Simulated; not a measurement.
# GaS: what the fields show

The calculation's input:

```
crystal:
  lattice:
    - [3.6300396068, -2.9e-09, 0.0]
    - [-1.8150198009, 3.1437065177, 0.0]
    - [0.0, 0.0, 17.7754647076]
  atoms:
    - { symbol: Ga, position: [0.3333333333, 0.6666666667, 0.1804787465] }
    - { symbol: Ga, position: [0.6666666667, 0.3333333333, 0.6804787465] }
    - { symbol: Ga, position: [0.3333333333, 0.6666666667, 0.3195212535] }
    - { symbol: Ga, position: [0.6666666667, 0.3333333333, 0.8195212535] }
    - { symbol: S, position: [0.3333333333, 0.6666666667, 0.6195654752] }
    - { symbol: S, position: [0.6666666667, 0.3333333333, 0.1195654752] }
    - { symbol: S, position: [0.3333333333, 0.6666666667, 0.8804345248] }
    - { symbol: S, position: [0.6666666667, 0.3333333333, 0.3804345248] }
basis:
  ecutwfc: 420
kpoints:
  mp_grid: { grid: [12, 12, 2] }
  band_path:
    path:
      - [[0.0, 0.0, 0.0], [0.5, 0.0, 0.0], [0.33333333, 0.33333333, 0.0], [0.0, 0.0, 0.0], [0.0, 0.0, 0.5], [0.5, 0.0, 0.5], [0.33333333, 0.33333333, 0.5], [0.0, 0.0, 0.5]]
      - [[0.5, 0.0, 0.5], [0.5, 0.0, 0.0]]
      - [[0.33333333, 0.33333333, 0.5], [0.33333333, 0.33333333, 0.0]]
    npoints: 14
hamiltonian:
  xc: pbe
scf:
  occupations: { method: gaussian, width: 0.02 }
  n_extra_bands: 20
output:
  forces: true
  stress: true
  eigenvalues: true
  populations: true
  dos: { projected: true, de: 0.02, nscf_kmesh: { grid: [18, 18, 3] } }
  bader: true
  write_density: true
  write_potential: true
  elf: true
  volumetric_format: npy
```

Launched as:

```sh
dft run input.yaml --threads 1 --pin off --max-ram 2560MiB --backend cpu --events-out ev --progress --plain --runs-dir out
```

Below, planes, directions and counts refer to the conventional cell (a = 3.63 Å, b = 3.63 Å, c = 17.78 Å, α = 90.00°, β = 90.00°, γ = 120.00°).

Space group P6₃/mmc; a structure taken from a database or generated by program, which may or may not match a known phase.

Computed with an electronic-structure code, DFT PBE, scalar-relativistic, plane waves, PAW.

The density is the valence pseudo-density of a PAW calculation; it isn't the true density close to the nuclei.

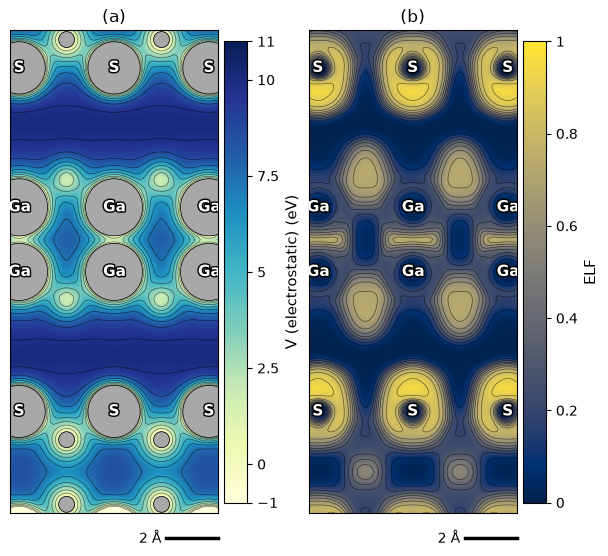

Figure 1. (a) electrostatic potential (local pseudopotential plus Hartree) felt by an electron; (b) electron localisation function on the (010) plane of the conventional cell. Grey discs cover the atomic cores in the potential map.

### Interpret the plot.

- Atoms in the plane: Ga and S.
- Ga–Ga (2.47 Å): the ELF peaks at about 0.75 between the atoms.
- The ELF also peaks beside S, away from the bonds: lone-pair regions.
- Outside the cores the potential energy rises away from the atoms and is highest about 2.2 Å from the nearest atoms; its zero is arbitrary.

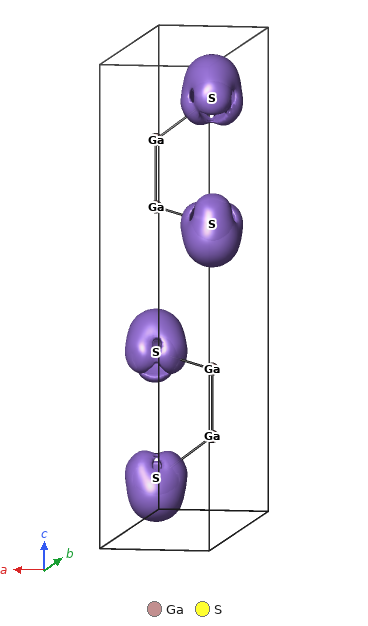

Figure 2. Isosurface of the electron localisation function at 0.8 (purple), seen at an oblique angle. Core shells and regions of very low density are left out. Sticks mark near contacts.

### Describe the localisation domains.

At this value the surface marks out four regions wrapped around S (the valence shell of each), counted in one cell of 8 atoms. Any copies at cell faces, edges or corners count once.


Ga–S (2.36 Å): the ELF peaks at about 0.90 in the valence shell of S, 0.8 Å from its nucleus, and is about 0.65 at the midpoint.

### What Bader charges does the calculation give?

Electrons move from Ga towards S. Bader charges: Ga +0.82 and S −0.82 e.

### Does the calculation give a band gap?

It is gapped, with a Kohn–Sham gap of 2.0 eV on the k-point mesh (the band edges may lie off the mesh, which would make the gap smaller).

Run time: a run of the PBE single point behind this (8 atoms in its input) took 4.8 min on one thread of Intel Xeon Platinum 8259CL (Skylake/Cascade Lake), with a peak memory of 1.1 GiB. The host was shared, and the program was a development build.
